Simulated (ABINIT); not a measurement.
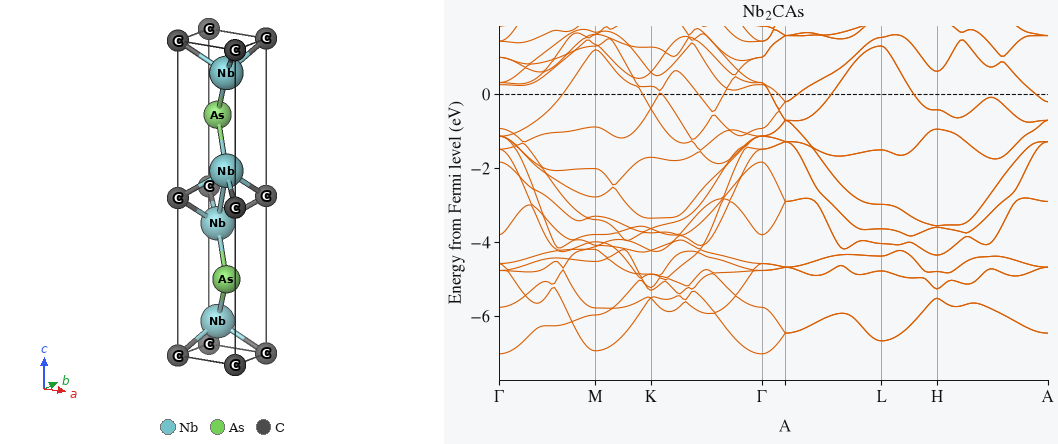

Band structure of Nb2CAs, space group P6_3/mmc (No. 194), 8 atoms in the cell (a = 3.357 Å, c = 11.932 Å (hexagonal axes)), beside the structure. Method: PBEsol, JTH PAW PBE v2.0, no spin polarisation, no spin-orbit coupling, 9×9×3 k mesh, 517 eV cutoff, Fermi-Dirac smearing of 0.05 eV (ABINIT). Energies are counted from the Fermi level. The path runs straight from each named point to the next.

A metal: bands cross the Fermi level along this path. At Γ the nearest levels lie 0.93 eV below and 0.26 eV above the Fermi level.

The PAW data sets were made with another functional. Spin-orbit coupling is left out, which matters for As. The cell is at −8 GPa in this functional. The cell comes from a database of computed structures, and whether it is the stable form of this composition wasn't checked. Bands are joined in order of energy, so crossings between the computed points show as kinks or gaps.

The PBEsol band structure behind this (8 atoms in its input) took 7.1 min on 4 MPI ranks of Arm Neoverse V1. Launch command: `mpirun --bind-to none -np 4 abinit run.abi > log 2>&1`. The host was shared with other jobs.
